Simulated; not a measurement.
System: Ta$_{2}$N.

```yaml
crystal:
  lattice:
    - [0.00000, 5.33232, 0.00000]
    - [-3.07862, 0.00000, 0.00000]
    - [0.00000, 0.00000, 4.82326]
  atoms:
    - { symbol: Ta, position: [0.19480, 0.50000, 0.74626] }
    - { symbol: Ta, position: [0.69480, 0.00000, 0.74626] }
    - { symbol: Ta, position: [0.30520, 0.00000, 0.25374] }
    - { symbol: Ta, position: [0.80520, 0.50000, 0.25374] }
    - { symbol: N, position: [0.00000, 0.00000, 0.00000] }
    - { symbol: N, position: [0.50000, 0.50000, 0.00000] }
```

Space group C2/m; a cell that goes back to a database of computed crystals (as listed there, or changed since), not necessarily the ambient phase; not relaxed (largest force 1.3 eV/Å); computed pressure about 4 GPa in this cell; computed without spin polarisation.

All numbers below come from DFT PBEsol, scalar-relativistic, plane waves, PAW.

> What will maps of the valence pseudo-density and electron localisation function show?

Ta–N (2.04 Å): ρ is about 0.83 e/Å³ halfway; the ELF peaks at about 0.80 in the valence shell of N, 0.6 Å from its nucleus, and drops to about 0.20 between the two atoms: no shared electron pair shows on this line.
Ta–Ta (3.16 Å): the density is about 0.22 e/Å³ at the midpoint; the ELF is about 0.35 at the midpoint.
The ELF has a maximum of about 0.75 in the space between the atoms, 1.8 Å from four Ta atoms, on no atom or two-centre bond.

> Metal or insulator at this level of theory?

It has no gap at the Fermi level in this calculation; for some compounds with open d or f shells that is a failure of the functional, or of the magnetic order tried, and not a property.

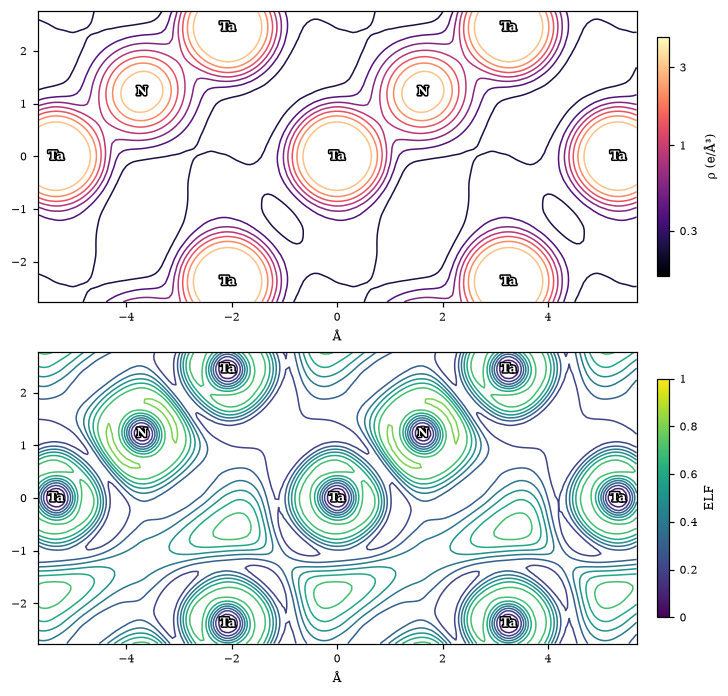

Computed valence pseudo-density and electron localisation function on the (010) plane of the conventional cell, in this order. 

Cost: the PBEsol single point behind this (3 atoms in its input) needed 10 s (wall time) on 2 threads of Intel Xeon 6975P-C (Granite Rapids), with a peak memory of 0.78 GiB. Launch command: `dft run input.yaml --threads 2 --pin off --max-ram 5120MiB --backend cpu --events-out ev --progress --plain --runs-dir out`. The host was shared, so the time is rough. The program was a development build.
